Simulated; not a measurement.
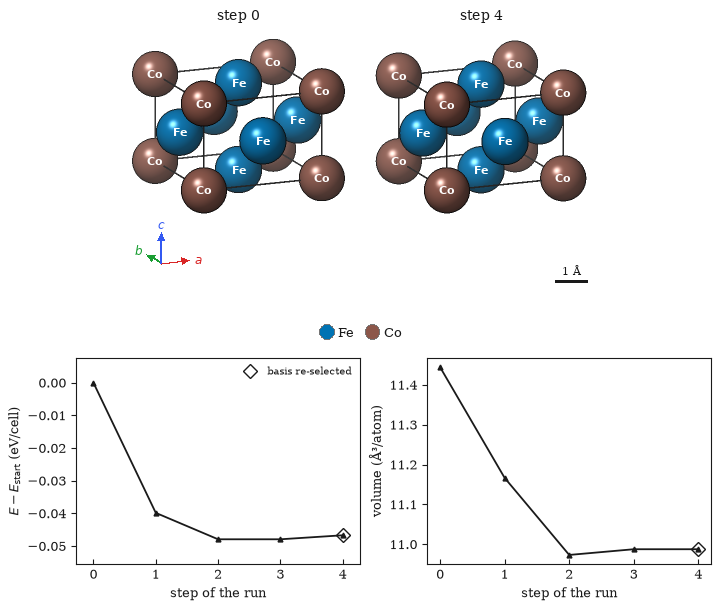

First and last geometry of a relaxation of crystalline Fe₃Co (set up in P4/mmm), with the history of the run. Style: spheres-only. Shown: the cell of the calculation, slightly off an axis.

Case: relaxed functional: PBEsol.

Theory: DFT PBEsol, scalar-relativistic, plane waves, PAW. Settings: plane-wave cutoff 420 eV; k-point mesh 10 × 10 × 14; occupations gaussian; smearing width 0.1 eV; collinear spin; cell and atoms relaxed; force threshold 0.01 eV/Å; at most 60 steps.

Question: Read the history and describe the run.

Answer: It converged. The energy falls by 46.7 meV per cell of the calculation in 3 accepted moves (4 points after the start). All forces vanish by symmetry, so only the cell relaxes. Pressure: −7.83 GPa at the start and −0.04 GPa at the end. The SCF was repeated once at an unchanged geometry on a basis and grid sized afresh for the cell, which shifted the energy by 1.2 meV per cell of the calculation at most. No atom moves by more than 0.005 Å relative to the cell. Cell: a = b 4.024 → 3.969 Å (−1.4 %), c 2.828 → 2.790 Å (−1.3 %). Volume −4.0 %. Some distances before and after: Fe–Fe 2.459 → 2.426 Å, Co–Fe 2.459 → 2.426 Å. The space group stays P4/mmm (No. 123).

```json
{"step": "0", "E − E(0), meV/atom": "0.00", "pressure, GPa": "-7.83", "volume, Å³/atom": "11.445", "note": ""}
{"step": "1", "E − E(0), meV/atom": "-9.95", "pressure, GPa": "-3.29", "volume, Å³/atom": "11.167", "note": ""}
{"step": "2", "E − E(0), meV/atom": "-11.98", "pressure, GPa": "0.27", "volume, Å³/atom": "10.973", "note": ""}
{"step": "3", "E − E(0), meV/atom": "-11.98", "pressure, GPa": "-0.01", "volume, Å³/atom": "10.988", "note": ""}
{"step": "4", "E − E(0), meV/atom": "-11.67", "pressure, GPa": "-0.04", "volume, Å³/atom": "10.988", "note": "same geometry, new basis"}
```

Cost: the PBEsol cell relaxation behind this (4 atoms in its input) took 5.6 min on one thread of Arm Neoverse V1, with a peak memory of 0.77 GiB. Command: `dft run input.yaml --threads 1 --pin off --max-ram 2560MiB --backend cpu --events-out ev --progress --plain --runs-dir out`. The host was shared with other jobs. The program was a development build.
